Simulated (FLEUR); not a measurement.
**Bi₂Te₃: 5 runs along one coordinate**

System: Bi₂Te₃ (R-3m, 5 atoms in the cell).
Method: Kohn-Sham DFT of a periodic cell, WC, all-electron, no spin polarisation (FLEUR MaX-R8.1 (patched build s14)).

The 5 runs differ only in the geometry, by an even scaling of the cell at fixed fractional positions. The structure derives from an entry of the Crystallography Open Database.

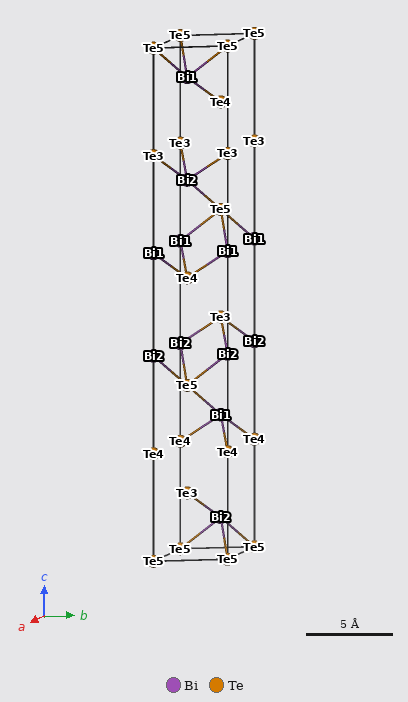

Figure 1. The structure of run 3 (ball-and-stick view of the cell 3 times as large as that of the calculation, set on its symmetry axes, seen slightly off an axis; atoms are numbered from 1 in the order of the input).

### Input of run 3
```
<?xml version="1.0" encoding="UTF-8" standalone="no"?>
<fleurInput fleurInputVersion="0.39">
   <comment>
      Bi2Te3                                                                                              
   </comment>
   <calculationSetup>
      <cutoffs Kmax="3.8" Gmax="11.8" GmaxXC="11.8" numbands="0"/>
      <scfLoop itmax="60" minDistance="0.00001" maxIterBroyd="15" imix="Anderson" alpha="0.05" precondParam="0.0" spinf="2.0"/>
      <coreElectrons ctail="T" frcor="F" kcrel="0" coretail_lmax="0"/>
      <xcFunctional name="wc" relativisticCorrections="F"/>
      <magnetism jspins="1"/>
      <soc l_soc="F" theta="0.0" phi="0.0" spav="F"/>
      <expertModes spex="0" secvar="F"/>
      <geometryOptimization l_f="F" forcealpha="1.0" forcemix="BFGS" epsdisp="0.00001" epsforce="0.00001"/>
      <ldaU l_linMix="F" mixParam="0.05" spinf="1.0"/>
   </calculationSetup>
   <cell>
      <bzIntegration valenceElectrons="108.0" mode="hist" fermiSmearingEnergy="0.00183747">
         <kPointListSelection listName="default-1"/>
         <!-- k-points included here -->
         <xi:include xmlns:xi="http://www.w3.org/2001/XInclude" href="kpts.xml"> </xi:include>
      </bzIntegration>
      <!-- symmetry operations included here -->
      <xi:include xmlns:xi="http://www.w3.org/2001/XInclude" href="sym.xml"> </xi:include>
      <bulkLattice scale="1.0000000000">
         <bravaisMatrix>
            <row-1>    4.1441693912478001     2.3926373135422483    19.2103258740383893</row-1>
            <row-2>   -4.1441693912478001     2.3926373135422483    19.2103258740383893</row-2>
            <row-3>    0.0000000000000000    -4.7852746272734690    19.2103258740383893</row-3>
         </bravaisMatrix>
      </bulkLattice>
   </cell>
   <atomSpecies>
      <species name="Bismuth (Bi)" element="Bi" atomicNumber="83">
         <mtSphere radius="2.66" gridPoints="879" logIncrement="0.015"/>
         <atomicCutoffs lmax="11" lnonsphr="8"/>
         <electronConfig flipSpins="F">
            <coreConfig>(1s1/2) (2s1/2) (2p1/2) (2p3/2) (3s1/2) (3p1/2) (3p3/2) (4s1/2) (3d3/2) (3d5/2) (4p1/2) (4p3/2) (5s1/2) (4d3/2) (4d5/2) (4f5/2) (4f7/2)</coreConfig>
            <valenceConfig>(5p1/2) (5p3/2) (6s1/2) (5d3/2) (5d5/2) (6p1/2) (6p3/2)</valenceConfig>
            <stateOccupation state="(6p1/2)" spinUp="0.500000" spinDown="0.500000"/>
            <stateOccupation state="(6p3/2)" spinUp="1.000000" spinDown="1.000000"/>
         </electronConfig>
         <energyParameters s="6" p="6" d="5" f="5"/>
         <lo type="SCLO" l="1" n="5" eDeriv="0"/>
         <lo type="SCLO" l="1" n="5" eDeriv="1"/>
         <lo type="SCLO" l="0" n="6" eDeriv="2"/>
         <lo type="SCLO" l="2" n="5" eDeriv="2"/>
         <lo type="SCLO" l="3" n="5" eDeriv="2"/>
      </species>
      <species name="Tellurium (Te)" element="Te" atomicNumber="52">
         <mtSphere radius="2.47" gridPoints="843" logIncrement="0.015"/>
         <atomicCutoffs lmax="10" lnonsphr="8"/>
         <electronConfig flipSpins="F">
            <coreConfig>(1s1/2) (2s1/2) (2p1/2) (2p3/2) (3s1/2) (3p1/2) (3p3/2) (4s1/2) (3d3/2) (3d5/2)</coreConfig>
            <valenceConfig>(4p1/2) (4p3/2) (5s1/2) (4d3/2) (4d5/2) (5p1/2) (5p3/2)</valenceConfig>
            <stateOccupation state="(5p1/2)" spinUp="0.666667" spinDown="0.666667"/>
            <stateOccupation state="(5p3/2)" spinUp="1.333333" spinDown="1.333333"/>
         </electronConfig>
         <energyParameters s="5" p="5" d="5" f="4"/>
         <lo type="SCLO" l="1" n="4" eDeriv="0"/>
         <lo type="SCLO" l="1" n="4" eDeriv="1"/>
         <lo type="SCLO" l="2" n="4" eDeriv="0"/>
         <lo type="SCLO" l="2" n="4" eDeriv="1"/>
         <lo type="SCLO" l="0" n="5" eDeriv="2"/>
         <lo type="SCLO" l="3" n="4" eDeriv="2"/>
      </species>
   </atomSpecies>
   <atomGroups>
      <atomGroup species="Bismuth (Bi)">
         <relPos label="                   1">-2.000/5.000 -2.000/5.000 -2.000/5.000</relPos>
         <relPos label="                   2">2.000/5.000 2.000/5.000 2.000/5.000</relPos>
         <force calculate="T" relaxXYZ="TTT"/>
      </atomGroup>
      <atomGroup species="Tellurium (Te)">
         <relPos label="                   3">-.2095000000 -.2095000000 -.2095000000</relPos>
         <relPos label="                   4">.2095000000 .2095000000 .2095000000</relPos>
         <force calculate="T" relaxXYZ="TTT"/>
      </atomGroup>
      <atomGroup species="Tellurium (Te)">
         <relPos label="                   5">.0000000000 .0000000000 .0000000000</relPos>
         <force calculate="T" relaxXYZ="TTT"/>
      </atomGroup>
   </atomGroups>
   <output dos="F" band="F" slice="F">
      <checks vchk="F" cdinf="F"/>
      <bandDOS minEnergy="-.5*Htr" maxEnergy="0.5*Htr" sigma="0.015" storeEVData="T"/>
      <vacuumDOS vacdos="F" integ="F" star="F" nstars="0" locx1="0.0" locy1="0.0" locx2="0.0" locy2="0.0" nstm="0" tworkf="0.0"/>
      <unfoldingBand unfoldBand="F" supercellX="1" supercellY="1" supercellZ="1"/>
      <plotting iplot="0" polar="F">
         <plot TwoD="T" vec1="  1.0  0.0  0.0" vec2="  0.0  1.0  0.0" vec3="  0.0  0.0  1.0" zero="  0.0  0.0  0.0" file="plot"/>
      </plotting>
      <chargeDensitySlicing numkpt="0" minEigenval="0.0" maxEigenval="0.0" nnne="0" pallst="F"/>
      <specialOutput eonly="F"/>
      <magneticCircularDichroism mcd="F" energyLo="-10.0" energyUp="0.0"/>
   </output>
  <!-- We include the file relax.xml here to enable relaxations (see documentation) -->
  <xi:include xmlns:xi="http://www.w3.org/2001/XInclude" href="relax.xml"> <xi:fallback/> </xi:include>
</fleurInput>
```

Command:
```bash
inpgen -f crystal.txt -profile fastHighL; fleur
```

Run 2 has the same physical settings and fractional positions; its lattice vectors (Å) are:
```
   2.163361    1.249017   10.028276
  -2.163361    1.249017   10.028276
   0.000000   -2.498034   10.028276
```

### Results, with one run withheld

| run | volume per atom (Å³) | free energy per atom, from the lowest run given (meV) | gap on the mesh (eV) |
| --- | --- | --- | --- |
| 1 | 31.839 | 16.04 | 0.19 |
| 2 | 32.517 | ? | ? |
| 3 | 33.871 | 0.00 | 0.23 |
| 4 | 35.226 | 12.15 | 0.25 |
| 5 | 35.904 | 23.68 | 0.26 |

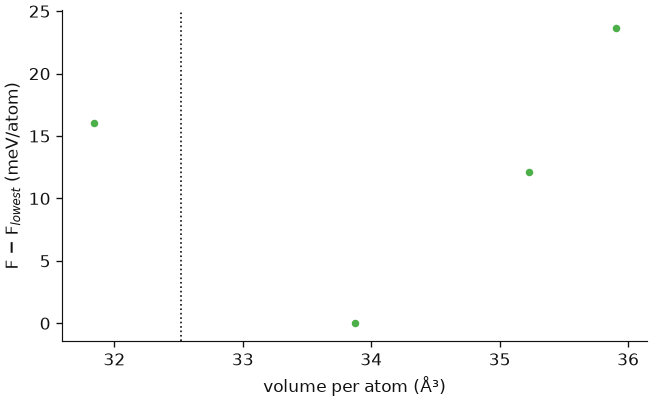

Figure 2. Free energy per atom of the runs given; the dotted line marks run 2.

Estimate the energy of run 2 from the others.

A quadratic polynomial in V^(−2/3) (the Birch–Murnaghan form), fitted to the 4 runs given, misses them by at most 0.05 meV per atom. With x = V^(−2/3) − 0.09500 Å⁻², it reads F = 1.2015 − 2958.4 x + 1.3682e+06 x² (meV per atom). At run 2 it gives 5.50 meV per atom, and the run itself gives 5.44. The fit has its minimum at 33.577 Å³ per atom, where V d²F/dV² gives 53.6 GPa. Cell shape and fractional positions are held, so this is the stiffness under even scaling; the relaxed bulk modulus wasn't computed and can be far lower in a crystal of layers, chains or molecules like this one. The gap on the mesh goes, without turning, from 0.19 eV in run 1 to 0.26 eV in run 5; run 2 has 0.20 eV. These are gaps of this functional on this mesh, which can miss the band edges; they aren't the measured gap.

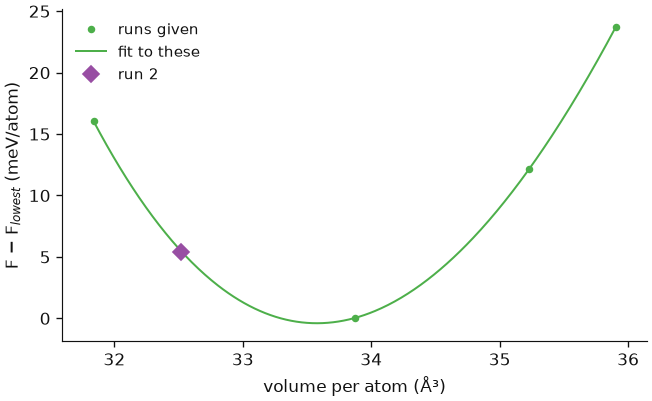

Figure 3. The fit and the withheld run.

### Output (run 2)
```
Welcome to FLEUR        (www.flapw.de)
      MaX-Release 8.1          (www.max-centre.eu)

 ========== k-point set info ==========
 Selected k-point list: default-1
 k-point list type: mesh
 7 x 7 x 7
 Number of k points: 44

 ------------Calculation Setup---------------------------
 Number of OMP-threads    :            1
 Number of basis functions:         1244
 Approximate size of matrices (H+S) per k-point:         0.023 GB
 --------------------------------------------------------

 Iteration:     1   Distance:       8.69108701 me/bohr^3

 Iteration:     2   Distance:       8.12623441 me/bohr^3

 Iteration:     3   Distance:       3.87784537 me/bohr^3

 Iteration:     4   Distance:       2.23816522 me/bohr^3

 Iteration:     5   Distance:       1.78498980 me/bohr^3

 Iteration:     6   Distance:       0.57303455 me/bohr^3

 Iteration:     7   Distance:       0.19101611 me/bohr^3

 Iteration:     8   Distance:       0.11351447 me/bohr^3

 Iteration:     9   Distance:       0.03255318 me/bohr^3

 Iteration:    10   Distance:       0.02255998 me/bohr^3

 Iteration:    11   Distance:       0.00429939 me/bohr^3

 Iteration:    12   Distance:       0.00200754 me/bohr^3

 Iteration:    13   Distance:       0.00120435 me/bohr^3

 Iteration:    14   Distance:       0.00020134 me/bohr^3

 Iteration:    15   Distance:       0.00005209 me/bohr^3

 Iteration:    16   Distance:       0.00004529 me/bohr^3

 Iteration:    17   Distance:       0.00003609 me/bohr^3

 Iteration:    18   Distance:       0.00001550 me/bohr^3

 Iteration:    19   Distance:       0.00000447 me/bohr^3

 ********************************************************************
 Run finished successfully
 Stop message:
   all done
 ********************************************************************
```

Notes: Spin–orbit coupling is left out, which matters for Bi.

Timing: 5 timed runs behind this (WC equation of state; inputs of 5 atoms) took 9.7 to 14 min of wall time each (median 12 min), on one thread of AMD EPYC 7R43 (Zen 3). The hosts were shared with other jobs, which can slow a run.
